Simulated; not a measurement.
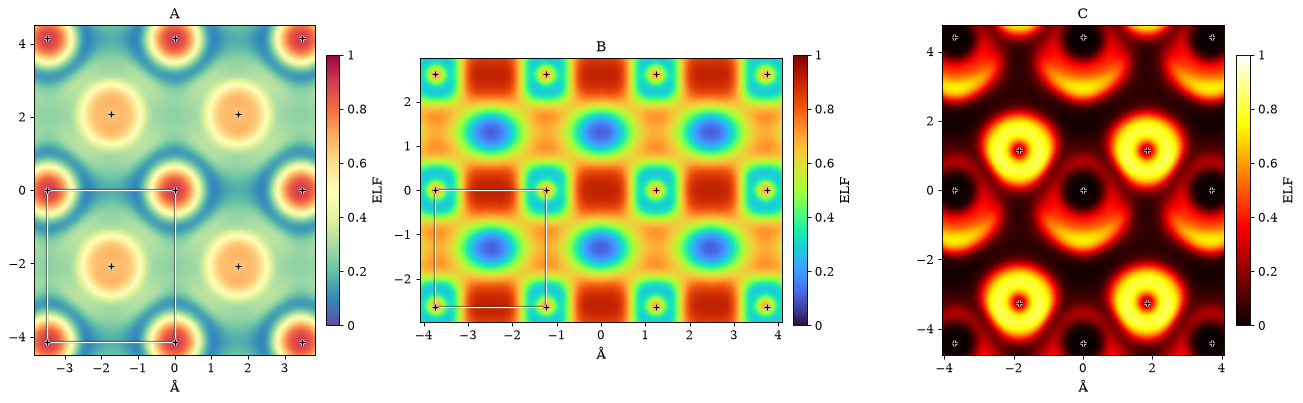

The electron localisation function of 3 systems, each on a plane through atoms (crosses mark nuclei in the plane).

Theory: DFT r2SCAN, scalar-relativistic, plane waves, PAW.

System 1: Si, the (11̄0) plane of the conventional cell. Space group P6/mmm; a cell that goes back to a database of computed crystals (as listed there, or changed since), not necessarily the ambient phase.

System 2: SnO, the (100) plane of the calculation cell. Space group P4/nmm; a cell that goes back to a database of computed crystals (as listed there, or changed since), not necessarily the ambient phase; computed pressure about 8 GPa in this cell.

```
Sn O
1.0
     2.62274   -2.62274    0.00000
     2.62274    2.62274    0.00000
     0.00000    0.00000    8.82195
Sn O
4 4
Direct
  0.74995 0.25005 0.88090
  0.25005 0.74995 0.11910
  0.75005 0.24995 0.38090
  0.24995 0.75005 0.61910
  0.25005 0.24995 0.25000
  0.74995 0.75005 0.75000
  0.24995 0.25005 0.75000
  0.75005 0.74995 0.25000
```

System 3: MnPt, the (110) plane of the conventional cell. Space group P4/mmm; spin-polarised.

Which map belongs to which system?

Answer. Panel A is system 3, MnPt: the plane holds Mn and Pt. Mn–Pt (2.71 Å): the ELF is about 0.30 at the midpoint. Panel B is system 1, Si: the plane holds Si. Si–Si (2.49 Å): the ELF peaks at about 0.90 between the atoms. Panel C is system 2, SnO: the plane holds Sn and O. Sn–O (2.18 Å): the ELF peaks at about 0.85 in the valence shell of O, 0.6 Å from its nucleus, and is about 0.20 at the midpoint (no localised pair shows between them).

Run times: of two of the runs behind this, the shorter needed 23 s of wall time and the longer 4.5 min, on 1 to 2 threads of Arm Neoverse V1 or Arm Neoverse V2. Of these: r2SCAN cell relaxation, 23 s on one thread. Launch command of the longer: `dft run input.yaml --threads 2 --pin off --max-ram 5120MiB --backend cpu --events-out ev --progress --plain --runs-dir out`. The hosts were shared, and the program was a development build.
